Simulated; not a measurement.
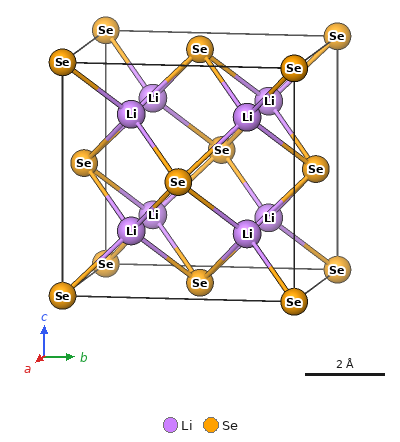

Figure 1. The input geometry (ball-and-stick view of the cell 4 times as large as that of the calculation, set on its symmetry axes, seen slightly off an axis). Near neighbours in the crystal (not all of them lie inside the picture): Li has 4 Se at 2.59 Å; Se has 8 Li at 2.59 Å.

## Run report: Li$_{2}$Se, single-point calculation

System: Li$_{2}$Se (Fm-3m, 3 atoms in the cell).
Method: DFT, r2SCAN, plane waves, PAW, no spin polarisation.

The structure derives from an entry of the Crystallography Open Database. The geometry comes from this level: r2SCAN.

**Output**
```
scf.n_extra_bands = 4 over 11 filled bands (N_el = 22.0): the run solves 15 bands
Engine: dft, aarch64-unknown-linux-gnu
Pseudopotentials: kind: paw
Pseudopotential: Li, paw, valence charge 3, recommended cutoff 500 eV (meta_gga), Li.paw
Pseudopotential: Se, paw, valence charge 16, recommended cutoff 500 eV (meta_gga), Se.paw
Functional definition: r2SCAN
  parameter k0 = 0.174
  parameter k1 = 0.065
  parameter a1 = 4.9479
  exchange = r2scan_x(k0 = k0, k1 = k1, a1 = a1)
  correlation = r2scan_c
Crystal: 3 atoms, lattice volume = 53.648 Å³
Basis set: ecut = 500 eV, 1363 PW (Γ), exchange–correlation on 128×128×128 points (64 copies of the dense FFT grid, shifted against one another)
Bands: 15, of which v1, the nominal top of the filled ones, is band 11 counted from 1 (10 counted from 0)
Symmetry: 48 space group operations
Space group: Fm-3m (ITA 225), of the structure as read, at distance tolerance 3.8e-5 Å
k-points: 16 of 216
Non-local potential: Li, projectors of the file, l = 0: 3, l = 1: 2, l = 2: 1
Non-local potential: Se, projectors of the file, l = 0: 2, l = 1: 2, l = 2: 3, l = 3: 1
PAW form: soft (Blöchl's): semilocal exchange-correlation on the pseudo side does not see the compensation charge
PAW frozen core: Se, regenerated for the run's functional (the file was generated under x = pbe(κ = 0.804, μ = 0.2195149727645171), c = pbe(β = 0.06672455060314922))
PAW one-centre angular grid: Li, 302 points (default); XC on 327 of its mesh's 2665 points in the sphere
PAW one-centre angular grid: Se, 590 points (default); XC on 160 Gauss nodes
Initial density: superposition of atomic densities (neutral atoms: chi_scale 0, normalization atom), corrected by the library's trained network
Initial wavefunctions: pseudopotential atomic-orbital guess
Functional: x = r2scan, c = r2scan; τ floored in thin density (d = 2e-4 eV/Å³)
SCF iter   1: F=—  HF=-5892.624651 eV  |F-HF|=—  |Δ(HF+E_count)|=         —  Δρ=3.70e-3  dr2=1.11e-2  dr2_τ=7.53e-3  ethr=1.77e-3  ⟨swp⟩=3.9  Hψ=1029  notcnv=0  defer=13
preconditioner: auto → none  [insulator: Δε(μ)=3.518 eV  Ē_g=11.299 eV  n_scr=14 (ndim 8)  ℏωp=14.3 eV  f_vac=0.044  ε∞_Penn≈2.6]
SCF iter   2: F=—  HF=-5892.681482 eV  |F-HF|=—  |Δ(HF+E_count)|=   5.68e-2  Δρ=1.56e-3  dr2=8.16e-4  dr2_τ=1.07e-4  ethr=5.05e-5  ⟨swp⟩=2.9  Hψ=606  notcnv=0  defer=28
SCF iter   3: F=—  HF=-5892.681896 eV  |F-HF|=—  |Δ(HF+E_count)|=   4.14e-4  Δρ=6.92e-4  dr2=1.91e-4  dr2_τ=5.63e-6  ethr=3.71e-6  ⟨swp⟩=2.0  Hψ=452  notcnv=0  defer=27
SCF iter   4: F=—  HF=-5892.681978 eV  |F-HF|=—  |Δ(HF+E_count)|=   8.25e-5  Δρ=5.61e-5  dr2=1.68e-6  dr2_τ=7.57e-8  ethr=8.70e-7  ⟨swp⟩=2.0  Hψ=334  notcnv=0  defer=27
SCF iter   5: F=—  HF=-5892.681980 eV  |F-HF|=—  |Δ(HF+E_count)|=   2.18e-6  Δρ=9.62e-6  dr2=4.15e-8  dr2_τ=1.92e-9  ethr=7.64e-9  ⟨swp⟩=2.0  Hψ=302  notcnv=0
SCF iter   6: F=-5892.681980 eV  HF=-5892.681980 eV  |F-HF|=7.01e-9  |Δ(HF+E_count)|=   4.46e-8  Δρ=3.64e-6  dr2=3.76e-9  dr2_τ=2.71e-10  ethr=1.89e-10  ⟨swp⟩=6.2  Hψ=1531  notcnv=0
SCF 1 converged in 6 iterations: F = -5892.681980 eV  dr2 = 3.76e-9
  greatest PAW one-centre occupation: 1.000 electrons in one spin orbital (limit 2), on the Se atom at site 2 (counted from 0), in its partial waves of l = 2
```

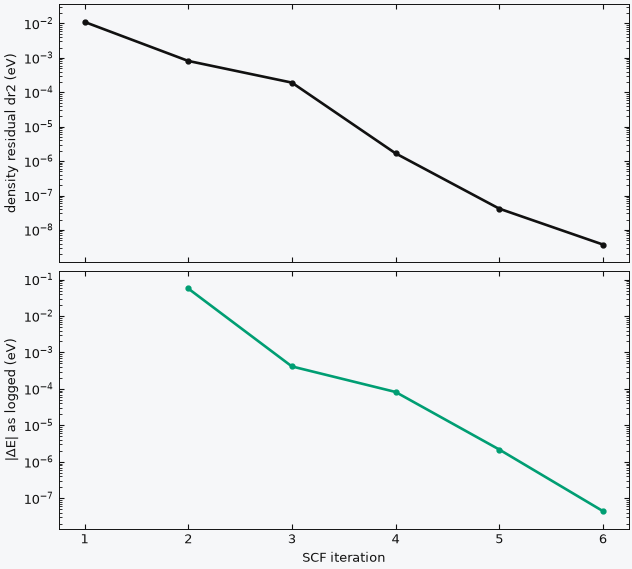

Figure 2. Convergence of the self-consistent field: density residual dr2 and size of the energy change against the SCF iteration. The residual falls at every step.

```
SCF converged after 6 iterations
Free energy (F): -5892.681980 eV
Harris-Foulkes:  -5892.681980 eV  (|F-HF|=7.01e-9)
Internal energy: -5892.681980 eV  (E = F + TS)
E sigma→0 (E₀):  -5892.681980 eV
Fermi energy:    3.192049 eV
--- Per-component energies (eV) ---
  E_band       = -607.634331
  E_kinetic    = 164.901580
  E_local      = -3013.930118  (includes V_loc(G=0)·N_el)
  E_nonlocal   = -662.662181
  E_hartree    = 1429.546859
  E_xc         = -120.975563
  E_vxc        = -137.936537  (∫ρ·V_xc dr)
  E_paw        = -1968.283491  (= ΣΔE_a)
  E_vpaw       = 175.828528  (= ΣTr[D̂ρ^β])
  E_aug_tail   = -0.000421  (compensation charges beyond the density's cutoff)
  E_vtau       = 7.071015  (kinetic-family band-sum trace: ∫τ·v_τ [+ j·A + Jᵃ·Aᵃ] dr)
  E_ewald      = -1719.513876
  E_core_change = -1.764770  (= ΣΔE_core)
  E_smearing   = -0.000000  (= −TS)
  E_closure    = 0.000000  (closes the sum)
  Σ components = -5892.681980   (vs F -5892.681980, Δ=0.00e0)
--- Forces (eV/Å), atoms counted from 1 ---
  atom   1  Li    -0.00000000     0.00000000    -0.00000000
  atom   2  Li    -0.00000000     0.00000000    -0.00000000
  atom   3  Se    -0.00000000     0.00000000     0.00000000
  max |Σ_I F_I| component: 3.24e-17 eV/Å
--- Stress (GPa, compression-positive) ---
       -0.028004       0.000000      -0.000000
        0.000000      -0.028004       0.000000
        0.000000       0.000000      -0.028004
  P = ⅓ Tr σ = -0.0280 GPa (-0.280 kbar)
--- Band table (eV; the first three rows and the last of 16) ---
  k-point 0: bands = ["-43.0576", "-43.0576", "-43.0576", "-43.0526", "-43.0526", "-42.8323", "-42.8084", "-8.6202", "3.1920", "3.1920", "3.1920", "7.2886", "9.5336", "9.5336", "9.5336"]
  k-point 1: bands = ["-43.0587", "-43.0575", "-43.0575", "-43.0526", "-43.0526", "-42.8305", "-42.8088", "-8.5295", "2.1856", "3.0412", "3.0412", "8.0186", "9.9062", "9.9062", "10.1715"]
  k-point 2: bands = ["-43.0610", "-43.0575", "-43.0575", "-43.0526", "-43.0526", "-42.8252", "-42.8112", "-8.3327", "0.8035", "2.7816", "2.7816", "8.7761", "10.0111", "10.0111", "11.3790"]
  k-point 15: bands = ["-43.0621", "-43.0590", "-43.0574", "-43.0527", "-43.0526", "-42.8201", "-42.8130", "-8.0989", "1.0598", "1.4937", "1.5133", "7.9668", "10.9732", "11.5625", "13.3156"]
```

**File rho_z.tsv**
```
# z_ang	rho[e/angstrom^3]
# format = dft-planar-average/11
# lattice	0.000000000	2.993458866	2.993458866
# lattice	2.993458866	0.000000000	2.993458866
# lattice	2.993458866	2.993458866	0.000000000
# sites	3
# site	3	1.496729433	1.496729433	1.496729433
# site	3	4.490188299	4.490188299	4.490188299
# site	34	0.000000000	0.000000000	0.000000000
0.000000	1.298210e0
0.132293	1.197073e0
0.264587	9.527556e-1
0.396880	6.885951e-1
0.529174	4.980484e-1
0.661467	4.048806e-1
0.793761	3.818651e-1
0.926054	3.837229e-1
1.058348	3.700279e-1
1.190641	3.210290e-1
1.322934	2.447191e-1
1.455228	1.656094e-1
1.587521	1.051979e-1
1.719815	7.061457e-2
1.852108	5.529854e-2
1.984402	4.914713e-2
2.116695	4.730848e-2
2.248989	4.914713e-2
2.381282	5.529854e-2
2.513575	7.061457e-2
2.645869	1.051979e-1
2.778162	1.656094e-1
2.910456	2.447191e-1
3.042749	3.210290e-1
3.175043	3.700279e-1
3.307336	3.837229e-1
3.439629	3.818651e-1
3.571923	4.048806e-1
3.704216	4.980484e-1
3.836510	6.885951e-1
3.968803	9.527556e-1
4.101097	1.197073e0
```

**File v_z.tsv**
```
# z_ang	v_es[eV]	v_tot[eV]
# format = dft-planar-average/11
# xc	r2scan
# density_cutoff_ev	2000
# datasets	Li=:simpson_from_first_knot:soft	Se=:simpson_from_first_knot:soft:shift=0
# lattice	0.000000000	2.993458866	2.993458866
# lattice	2.993458866	0.000000000	2.993458866
# lattice	2.993458866	2.993458866	0.000000000
# sites	3
# site	3	1.496729433	1.496729433	1.496729433
# site	3	4.490188299	4.490188299	4.490188299
# site	34	0.000000000	0.000000000	0.000000000
0.000000	1.920423e0	-8.741396e0
0.132293	1.891113e0	-8.745136e0
0.264587	1.751253e0	-8.703418e0
0.396880	1.512197e0	-8.681718e0
0.529174	1.281833e0	-8.762646e0
0.661467	1.176463e0	-8.709815e0
0.793761	1.313846e0	-8.304053e0
0.926054	1.766571e0	-7.506778e0
1.058348	2.476296e0	-6.380661e0
1.190641	3.259235e0	-5.102028e0
1.322934	3.968481e0	-3.848878e0
1.455228	4.601599e0	-2.651242e0
1.587521	5.185994e0	-1.463460e0
1.719815	5.702409e0	-5.102790e-1
1.852108	6.107225e0	9.854090e-2
1.984402	6.331960e0	6.679184e-1
2.116695	6.387341e0	9.869182e-1
2.248989	6.331960e0	6.679184e-1
2.381282	6.107225e0	9.854090e-2
2.513575	5.702409e0	-5.102790e-1
2.645869	5.185994e0	-1.463460e0
2.778162	4.601599e0	-2.651242e0
2.910456	3.968481e0	-3.848878e0
3.042749	3.259235e0	-5.102028e0
3.175043	2.476296e0	-6.380661e0
3.307336	1.766571e0	-7.506778e0
3.439629	1.313846e0	-8.304053e0
3.571923	1.176463e0	-8.709815e0
3.704216	1.281833e0	-8.762646e0
3.836510	1.512197e0	-8.681718e0
3.968803	1.751253e0	-8.703418e0
4.101097	1.891113e0	-8.745136e0
```

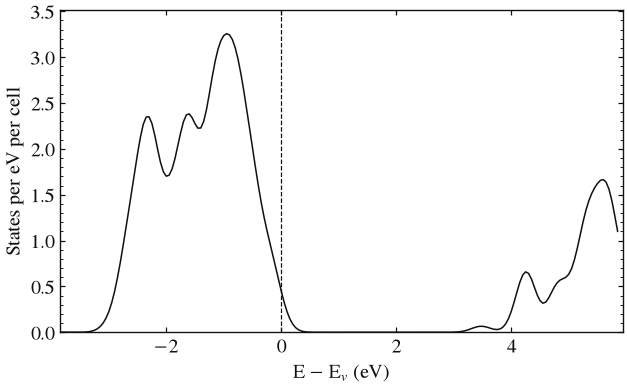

Figure 3. Density of states (the curve is built from the levels of the k mesh with Gaussians 0.4 eV wide, which also blur the band edges), with energies from the valence-band top. There is a gap of 3.48 eV on the k-point mesh. Small ripples come from the finite k-point mesh.

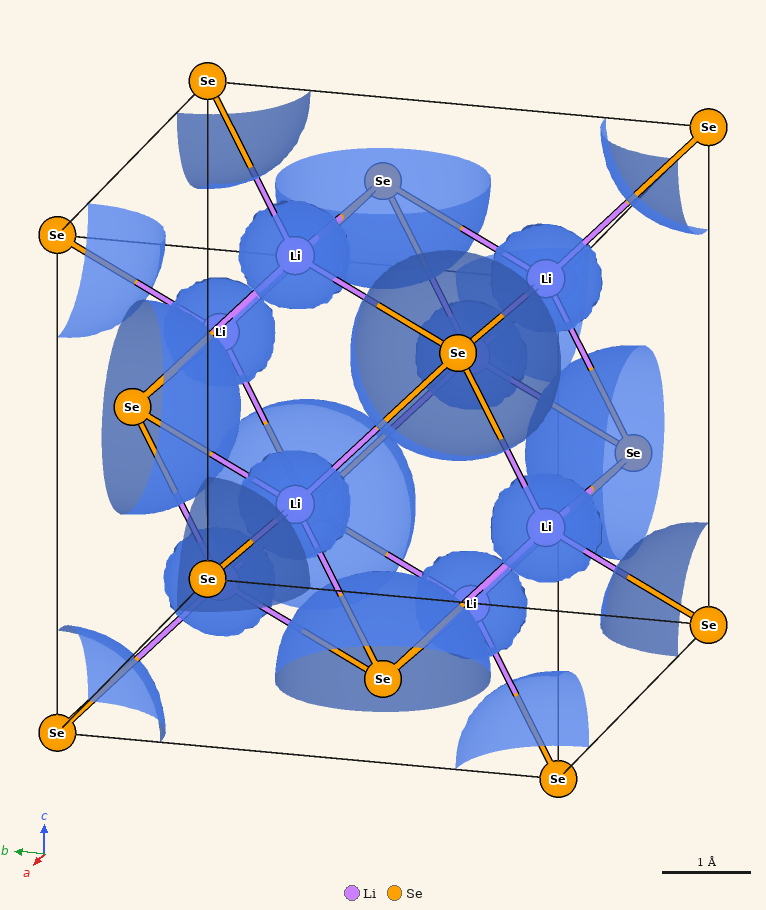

Figure 4. Isosurface of the valence electron density at 0.3 e/Å³ (blue), seen at an oblique angle. Sticks mark near contacts. The outline is the cell set on symmetry axes. At this value the density breaks into separate islands; it holds about 85 % of the electrons treated as valence (semicore included). It is pinched off along the Li–Se (2.59 Å) contacts. On the grid the lowest density along these lines, outside the cores, is 0.13 e/Å³ (Li–Se, 2.59 Å). In a PAW calculation such maps are meaningful between the atoms, not at the nuclei.

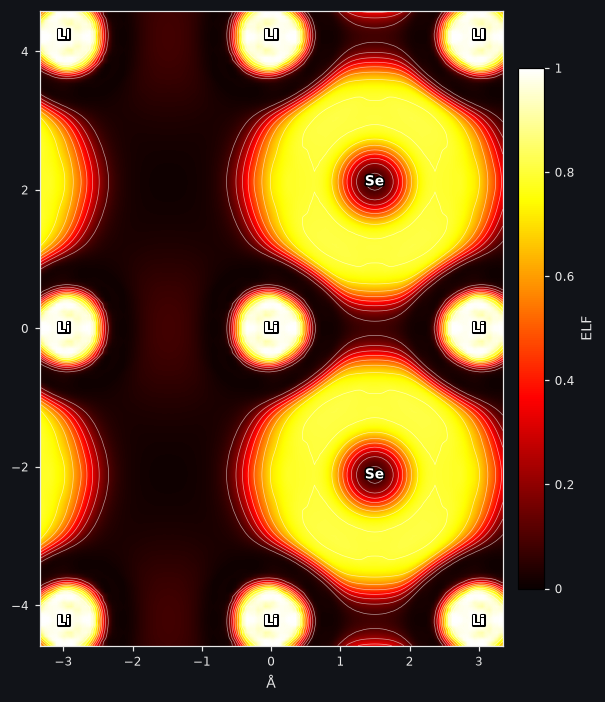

Figure 5. ELF on the (110) plane of the conventional cell. The plane passes through Li and Se nuclei. Li–Se (2.59 Å): the ELF is about 0.80 at the midpoint. The strong features right at Li lie inside the PAW spheres (semicore, d or f shells) and say nothing about bonding.

The run was set up as follows.

**The input**
```yaml
crystal:
  lattice:
    - [0.0, 2.9934588658, 2.9934588658]
    - [2.9934588658, 0.0, 2.9934588658]
    - [2.9934588658, 2.9934588658, 0.0]
  atoms:
    - { symbol: Li, position: [0.25, 0.25, 0.25] }
    - { symbol: Li, position: [0.75, 0.75, 0.75] }
    - { symbol: Se, position: [0.0, 0.0, 0.0] }
kpoints:
  mp_grid: { grid: [6, 6, 6] }
hamiltonian:
  xc: r2scan
scf:
  occupations: { method: fixed }
  n_extra_bands: 4
output:
  forces: true
  stress: true
  eigenvalues: true
  write_density: true
  write_potential: true
  elf: true
  volumetric_format: npy
```

Run as:
```bash
dft run input.yaml --threads 4 --pin off --max-ram 3686MiB --backend cpu --events-out ev --progress --plain --runs-dir out
```

**Key numbers**

- outcome: converged
- space group (tolerance 0.01 Å): Fm-3m (225)
- electrons treated: 22
- free energy: −5892.6820 eV
- Fermi energy: 3.192 eV
- gap on the k-point mesh: 3.48 eV
- pressure: −0.03 GPa
- largest force (length of the vector): under 0.001 eV/Å
- hardware: 4 threads of Arm Neoverse V2, 24 GiB of memory available, shared host
- wall time: 0.97 s (CPU time 3.1 s)
- peak memory: 0.44 GiB
